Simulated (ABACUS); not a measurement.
**Geometry relaxation, with input and output: ZrC (part 2 of 2)**

The same run, continued: ZrC (Fm-3m, 2 atoms in the cell); Kohn-Sham DFT of a periodic cell, PBE, GBRV ultrasoft 1.5 PBE, no spin polarisation (ABACUS 3.10.1); cutoff 544.23 eV, 8×8×8 k-mesh, fermi-dirac of 0.05 eV. The structure derives from an entry of the Crystallography Open Database.

### What the program printed, continued
```
 PW ALGORITHM --------------- ION=   1  ELEC=   7--------------------------------

 Density error is 1.45923108183e-07
                          Error Threshold = 4.95602305476e-09
----------------------------------------------------------
     Energy           Rydberg                 eV
----------------------------------------------------------
 E_KohnSham     -110.7693052636      -1507.0937150864
 E_Harris       -110.7704285055      -1507.1089975769
 E_Fermi        1.0764773143         14.6462252424
----------------------------------------------------------

 PW ALGORITHM --------------- ION=   1  ELEC=   8--------------------------------

 Density error is 2.09028259496e-08
                          Error Threshold = 9.12019426143e-10
----------------------------------------------------------
     Energy           Rydberg                 eV
----------------------------------------------------------
 E_KohnSham     -110.7693053002      -1507.0937155844
 E_Harris       -110.7691161371      -1507.0911418884
 E_Fermi        1.0764968771         14.6464914077
----------------------------------------------------------

 PW ALGORITHM --------------- ION=   1  ELEC=   9--------------------------------

 Density error is 1.76909545954e-09
                          Error Threshold = 1.30642662185e-10
----------------------------------------------------------
     Energy           Rydberg                 eV
----------------------------------------------------------
 E_KohnSham     -110.7693053011      -1507.0937155966
 E_KS(sigma->0) -110.7691989974      -1507.0922692610
 E_Harris       -110.7693213781      -1507.0939343352
 E_band         -3.8132027044        -51.8812844083
 E_one_elec     -8.2493740560        -112.2384920951
 E_Hartree      12.6635234905        172.2960762276
 E_xc           -21.4089804801       -291.2841229007
 E_Ewald        -93.7742616481       -1275.8642841572
 E_entropy(-TS) -0.0002126073        -0.0028926712
 E_descf        0.0000000000         0.0000000000
 E_exx          0.0000000000         0.0000000000
 E_Fermi        1.0764881314         14.6463724161
----------------------------------------------------------

 charge density convergence is achieved
 final etot is -1507.0937156 eV
 EFERMI = 14.646372416 eV

 STATE ENERGY(eV) AND OCCUPATIONS    NSPIN == 1
[... levels at 8 further k points ...]

------------------------------------------------------------------------------------------
 TOTAL-FORCE (eV/Angstrom)
------------------------------------------------------------------------------------------
                       Zr1         0.0000000000         0.0000000000         0.0000000000
                        C1         0.0000000000         0.0000000000         0.0000000000
------------------------------------------------------------------------------------------

----------------------------------------------------------------
 TOTAL-STRESS (KBAR)
----------------------------------------------------------------
       -31.1843091354        -0.0000000000         0.0000000000
        -0.0000000000       -31.1843091354         0.0000000000
         0.0000000000         0.0000000000       -31.1843091354
----------------------------------------------------------------
 TOTAL-PRESSURE: -31.184309 KBAR

 Largest gradient in force is 0.000000 eV/A.
 Threshold is 0.005000 eV/A.

 Largest gradient in stress is 31.184309 kbar.
 Threshold is 0.500000 kbar.

 Relaxation is not converged yet!
DIRECT COORDINATES
    atom                   x                   y                   z     mag                  vx                  vy                  vz
taud_Zr1            0.5000000000        0.5000000000        0.5000000000  0.0000        0.0000000000        0.0000000000        0.0000000000
taud_C1            0.0000000000        0.0000000000        0.0000000000  0.0000        0.0000000000        0.0000000000        0.0000000000

                          Volume (Bohr^3) = 171.727073
                             Volume (A^3) = 25.447296

 Lattice vectors: (Cartesian coordinate: in unit of a_0)
            +0.000000           +2.334555           +2.334555
            +2.334555           +0.000000           +2.334555
            +2.334555           +2.334555           +0.000000
 Reciprocal vectors: (Cartesian coordinate: in unit of 2 pi/a_0)
            -0.214174           +0.214174           +0.214174
            +0.214174           -0.214174           +0.214174
            +0.214174           +0.214174           -0.214174

 -------------------------------------------
 STEP OF RELAXATION : 2
 -------------------------------------------

[... set-up of the moved cell ...]

 PW ALGORITHM --------------- ION=   2  ELEC=   1--------------------------------
 Notice: Threshold on eigenvalues was too large.
 hsover_error=0.160000 > DRHO=0.000171
 Origin diag ethr = 0.010000
 New diag ethr = 0.000001

 Density error is 0.000075186755
                          Error Threshold = 0.000001071805
----------------------------------------------------------
     Energy           Rydberg                 eV
----------------------------------------------------------
 E_KohnSham     -110.7687624563      -1507.0863298138
 E_Harris       -110.7325152804      -1506.5931616856
 E_Fermi        1.1237982734         15.2900599215
----------------------------------------------------------

[... 3 further cycles ...]
 PW ALGORITHM --------------- ION=   2  ELEC=   5--------------------------------

 Density error is 0.000000000615
                          Error Threshold = 0.000000000330
----------------------------------------------------------
     Energy           Rydberg                 eV
----------------------------------------------------------
 E_KohnSham     -110.7687725726      -1507.0864674534
 E_KS(sigma->0) -110.7686678164      -1507.0850421723
 E_Harris       -110.7686796431      -1507.0852030831
 E_band         -2.9956092862        -40.7573552734
 E_one_elec     -6.5741256122        -89.4455676932
 E_Hartree      12.2807988026        167.0888397063
 E_xc           -21.4780501511       -292.2238639843
 E_Ewald        -94.9971860995       -1292.5030249199
 E_entropy(-TS) -0.0002095124        -0.0028505623
 E_descf        0.0000000000         0.0000000000
 E_exx          0.0000000000         0.0000000000
 E_Fermi        1.1249917617         15.3062981616
----------------------------------------------------------

 charge density convergence is achieved
 final etot is -1507.08646745343 eV
 EFERMI = 15.30629816160 eV

 STATE ENERGY(eV) AND OCCUPATIONS    NSPIN == 1
[... levels at 8 further k points ...]

------------------------------------------------------------------------------------------
 TOTAL-FORCE (eV/Angstrom)
------------------------------------------------------------------------------------------
                       Zr1         0.0000000000         0.0000000000         0.0000000000
                        C1         0.0000000000         0.0000000000         0.0000000000
------------------------------------------------------------------------------------------

----------------------------------------------------------------
 TOTAL-STRESS (KBAR)
----------------------------------------------------------------
        57.1269458462         0.0000000000        -0.0000000000
         0.0000000000        57.1269458462         0.0000000000
        -0.0000000000         0.0000000000        57.1269458462
----------------------------------------------------------------
 TOTAL-PRESSURE: 57.126946 KBAR

 Largest gradient in force is 0.000000 eV/A.
 Threshold is 0.005000 eV/A.

 Largest gradient in stress is 57.126946 kbar.
 Threshold is 0.500000 kbar.

 Relaxation is not converged yet!
DIRECT COORDINATES
    atom                   x                   y                   z     mag                  vx                  vy                  vz
taud_Zr1            0.5000000000        0.5000000000        0.5000000000  0.0000        0.0000000000        0.0000000000        0.0000000000
taud_C1            0.0000000000        0.0000000000        0.0000000000  0.0000        0.0000000000        0.0000000000        0.0000000000

                          Volume (Bohr^3) = 175.991651
                             Volume (A^3) = 26.079241

 Lattice vectors: (Cartesian coordinate: in unit of a_0)
            -0.000000           +2.353722           +2.353722
            +2.353722           +0.000000           +2.353722
            +2.353722           +2.353722           -0.000000
 Reciprocal vectors: (Cartesian coordinate: in unit of 2 pi/a_0)
            -0.212430           +0.212430           +0.212430
            +0.212430           -0.212430           +0.212430
            +0.212430           +0.212430           -0.212430

 -------------------------------------------
 STEP OF RELAXATION : 3
 -------------------------------------------

[... set-up of the moved cell ...]

 PW ALGORITHM --------------- ION=   3  ELEC=   1--------------------------------
 Notice: Threshold on eigenvalues was too large.
 hsover_error=0.160000 > DRHO=0.000269
 Origin diag ethr = 0.010000
 New diag ethr = 0.000002

 Density error is 0.000198423674
                          Error Threshold = 0.000001684071
----------------------------------------------------------
     Energy           Rydberg                 eV
----------------------------------------------------------
 E_KohnSham     -110.7695530554      -1507.0970864670
 E_Harris       -110.8299690838      -1507.9190887041
 E_Fermi        1.0961538559         14.9139383243
----------------------------------------------------------

[... 3 further cycles ...]
 PW ALGORITHM --------------- ION=   3  ELEC=   5--------------------------------

 Density error is 0.000000002648
                          Error Threshold = 0.000000000829
----------------------------------------------------------
     Energy           Rydberg                 eV
----------------------------------------------------------
 E_KohnSham     -110.7695796592      -1507.0974484303
 E_KS(sigma->0) -110.7694740587      -1507.0960116611
 E_Harris       -110.7697982403      -1507.1004223783
 E_band         -3.5141878290        -47.8129783167
 E_one_elec     -7.6332404532        -103.8555643676
 E_Hartree      12.5216151690        170.3653144616
 E_xc           -21.4341542394       -291.6266294661
 E_Ewald        -94.2235889346       -1281.9776955198
 E_entropy(-TS) -0.0002112011        -0.0028735384
 E_descf        0.0000000000         0.0000000000
 E_exx          0.0000000000         0.0000000000
 E_Fermi        1.0941963364         14.8873049060
----------------------------------------------------------

 charge density convergence is achieved
 final etot is -1507.09744843029 eV
 EFERMI = 14.88730490596 eV

 STATE ENERGY(eV) AND OCCUPATIONS    NSPIN == 1
 1/8 kpoint (Cartesian) = 0.00000 0.00000 0.00000 (749 pws)
       1     -33.199744       0.003906
       2     -10.914902       0.003906
       3     -10.914902       0.003906
       4     -10.914902       0.003906
       5       3.650715       0.003906
       6      15.866957       0.000000
       7      15.866957       0.000000
       8      16.027656       0.000000
       9      16.027656       0.000000
      10      16.027656       0.000000
      11      17.733386       0.000000
      12      17.733386       0.000000

 2/8 kpoint (Cartesian) = 0.02655 0.02655 0.02655 (764 pws)
       1     -33.185344       0.031250
       2     -11.046056       0.031250
       3     -10.926452       0.031250
       4     -10.926452       0.031250
       5       3.996031       0.031250
       6      14.180400       0.031250
       7      14.550574       0.031213
       8      14.550574       0.031213
       9      16.526363       0.000000
      10      16.526363       0.000000
      11      16.985449       0.000000
      12      19.274204       0.000000

 3/8 kpoint (Cartesian) = 0.05311 0.05311 0.05311 (769 pws)
       1     -33.150370       0.031250
       2     -11.349667       0.031250
       3     -10.954133       0.031250
       4     -10.954133       0.031250
       5       4.902066       0.031250
       6      12.205062       0.031250
       7      13.183810       0.031250
       8      13.183810       0.031250
       9      17.488328       0.000000
      10      17.488328       0.000000
      11      17.711451       0.000000
      12      21.676994       0.000000

 4/8 kpoint (Cartesian) = 0.07966 0.07966 0.07966 (763 pws)
       1     -33.115095       0.031250
       2     -11.637199       0.031250
       3     -10.981524       0.031250
       4     -10.981524       0.031250
       5       6.036239       0.031250
       6      10.498063       0.031250
       7      12.313919       0.031250
       8      12.313919       0.031250
       9      18.731993       0.000000
      10      18.731993       0.000000
      11      18.866049       0.000000
      12      23.127042       0.000000

 5/8 kpoint (Cartesian) = 0.10621 0.10621 0.10621 (778 pws)
       1     -33.100395       0.015625
       2     -11.752166       0.015625
       3     -10.992790       0.015625
       4     -10.992790       0.015625
       5       6.706234       0.015625
       6       9.656807       0.015625
       7      12.018015       0.015625
       8      12.018015       0.015625
       9      19.409763       0.000000
      10      19.409763       0.000000
      11      20.236766       0.000000
      12      21.446210       0.000000

 6/8 kpoint (Cartesian) = 0.00000 0.00000 0.05311 (769 pws)
       1     -33.180556       0.023438
       2     -11.036769       0.023438
       3     -10.956171       0.023438
       4     -10.956171       0.023438
       5       4.085474       0.023438
       6      13.452788       0.023437
       7      14.879045       0.012685
       8      14.879045       0.012685
       9      15.436285       0.000000
      10      17.677739       0.000000
      11      17.677739       0.000000
      12      17.935830       0.000000

[... levels at 2 further k points ...]

------------------------------------------------------------------------------------------
 TOTAL-FORCE (eV/Angstrom)
------------------------------------------------------------------------------------------
                       Zr1         0.0000000000         0.0000000000         0.0000000000
                        C1         0.0000000000         0.0000000000         0.0000000000
------------------------------------------------------------------------------------------

----------------------------------------------------------------
 TOTAL-STRESS (KBAR)
----------------------------------------------------------------
        -0.3377626091        -0.0000000000        -0.0000000000
        -0.0000000000        -0.3377626091        -0.0000000000
        -0.0000000000        -0.0000000000        -0.3377626091
----------------------------------------------------------------
 TOTAL-PRESSURE: -0.337763 KBAR

 Largest gradient in force is 0.000000 eV/A.
 Threshold is 0.005000 eV/A.

 Largest gradient in stress is 0.337763 kbar.
 Threshold is 0.500000 kbar.

 Relaxation is converged!

 --------------------------------------------
 !FINAL_ETOT_IS -1507.0974484302914789 eV
 --------------------------------------------
```

### Trajectory as extended XYZ (Å, eV, eV/Å), 3 frames, from step=0 to step=2
```
2
Lattice="0.0000 2.3650 2.3650 2.3650 0.0000 2.3650 2.3650 2.3650 0.0000" Properties=species:S:1:pos:R:3:forces:R:3 step=0 energy=-1507.09372 pressure_GPa=-3.12
Zr    2.3650    2.3650    2.3650    0.0000   0.0000   0.0000
C     0.0000    0.0000    0.0000    0.0000   0.0000   0.0000
2
Lattice="0.0000 2.3346 2.3346 2.3346 0.0000 2.3346 2.3346 2.3346 0.0000" Properties=species:S:1:pos:R:3:forces:R:3 step=1 energy=-1507.08647 pressure_GPa=5.71
Zr    2.3346    2.3346    2.3346    0.0000   0.0000   0.0000
C     0.0000    0.0000    0.0000    0.0000   0.0000   0.0000
2
Lattice="-0.0000 2.3537 2.3537 2.3537 0.0000 2.3537 2.3537 2.3537 -0.0000" Properties=species:S:1:pos:R:3:forces:R:3 step=2 energy=-1507.09745 pressure_GPa=-0.03
Zr    2.3537    2.3537    2.3537    0.0000   0.0000   0.0000
C     0.0000    0.0000    0.0000    0.0000   0.0000   0.0000
```

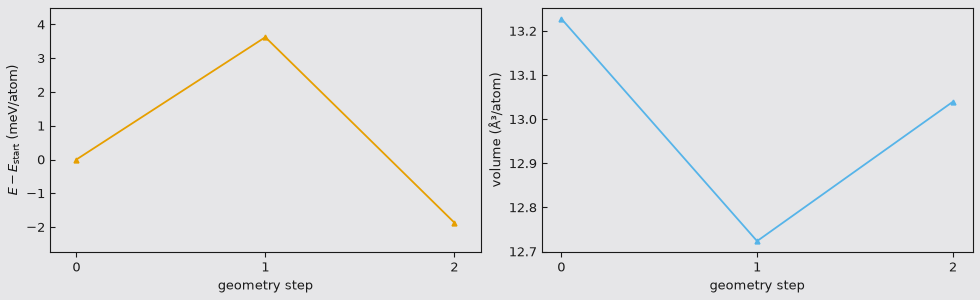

Fig. 1: Progress of the relaxation, step by step (steps are counted from 0). Over 2 geometry steps the energy falls by 1.9 meV per atom. All forces vanish by symmetry, so only the cell relaxes. The pressure goes from −3.12 to −0.03 GPa. The atoms keep their places relative to the cell (all moves are under 0.005 Å). Cell: a = b = c 4.730 → 4.707 Å (−0.5 %). Volume −1.4 %. Among the contacts that change: Zr1–C2 2.365 → 2.354 Å. The space group stays Fm-3m (No. 225). (Atoms are counted from 1 in the order of the input.)

The run was set up as follows.

### Input file
```
INPUT_PARAMETERS
suffix              ZrC
calculation         cell-relax
basis_type          pw
pseudo_dir          ./
symmetry            1
dft_functional      pbe
ecutwfc             40
pseudo_rcut         10
nspin               1
nbands              12
ks_solver           dav
smearing_method     fd
smearing_sigma      0.00367493
scf_thr             1e-08
scf_nmax            100
mixing_type         broyden
mixing_beta         0.7
cal_force           1
cal_stress          1
ecutrho             320
relax_nmax          60
force_thr_ev        0.005
relax_method        cg
out_stru            1
stress_thr          0.5
kpar                4
```

### File STRU
```
ATOMIC_SPECIES
Zr 91.2240 zr_pbe_v1.uspp.F.UPF
C 12.0110 c_pbe_v1.2.uspp.F.UPF

LATTICE_CONSTANT
1.8897261246

LATTICE_VECTORS
0.0000000000 2.3650000000 2.3650000000
2.3650000000 0.0000000000 2.3650000000
2.3650000000 2.3650000000 0.0000000000

ATOMIC_POSITIONS
Direct

Zr
0.0
1
0.5000000000 0.5000000000 0.5000000000 1 1 1

C
0.0
1
0.0000000000 0.0000000000 0.0000000000 1 1 1
```

### File KPT
```
K_POINTS
0
Gamma
8 8 8 0 0 0
```

Launch command:
```bash
OMP_NUM_THREADS=1 mpirun -np 4 abacus > log
```

### Summary

```tsv
quantity	value
outcome	converged
space group (tolerance 0.01 Å)	Fm-3m (225)
electrons treated	16
free energy	−1507.0974 eV
Fermi energy	14.887 eV
gap on the k-point mesh	none (metallic)
pressure	−0.03 GPa
final volume	26.08 Å³
largest force (length of the vector) at the end	under 0.001 eV/Å
final cell	a = 3.329 Å, b = 3.329 Å, c = 3.329 Å, α = 60.00°, β = 60.00°, γ = 60.00°
hardware	4 threads of Intel Xeon (Granite Rapids), 32 GiB of memory available, shared host
```
